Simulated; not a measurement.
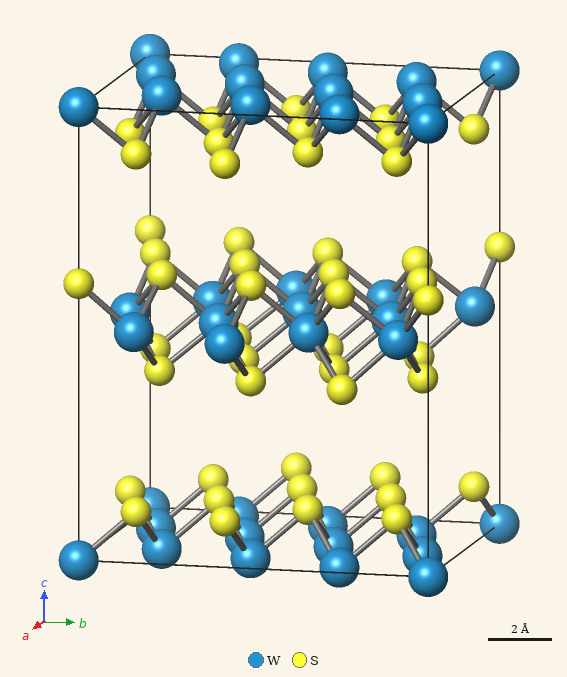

The figure gives a ball-and-stick picture of the atoms, viewed slightly off an axis. Lines trace the edges of the simulation cell.

Cell constants: a = 8.43 Å, b = 11.49 Å, c = 14.87 Å, α = 90.00°, β = 90.00°, γ = 93.00°.

Sticks mark S–W up to 3.05 Å (cut-off distances).

The composition is W₂₂S₄₃.

Question: What are the neighbours of S?

Answer: Each S has three W in a trigonal pyramidal arrangement at about 2.4 to 2.5 Å.

Question: How far does the bonding extend?

Answer: The contacts within bonding distance build WS2 and W11S21 layers parallel to (001).

Its origin is a structure listed in the Materials Project, repeated into a supercell with a point defect put in. The atoms were relaxed in a fixed cell with DFT PBE, scalar-relativistic, plane waves, PAW.

The PBE relaxation behind this (65 atoms in its input) needed 3.1 min on 8 threads of Intel Xeon Platinum 8259CL (Skylake/Cascade Lake), with a peak memory of 8.2 GiB. The host was shared, and the program was a development build.
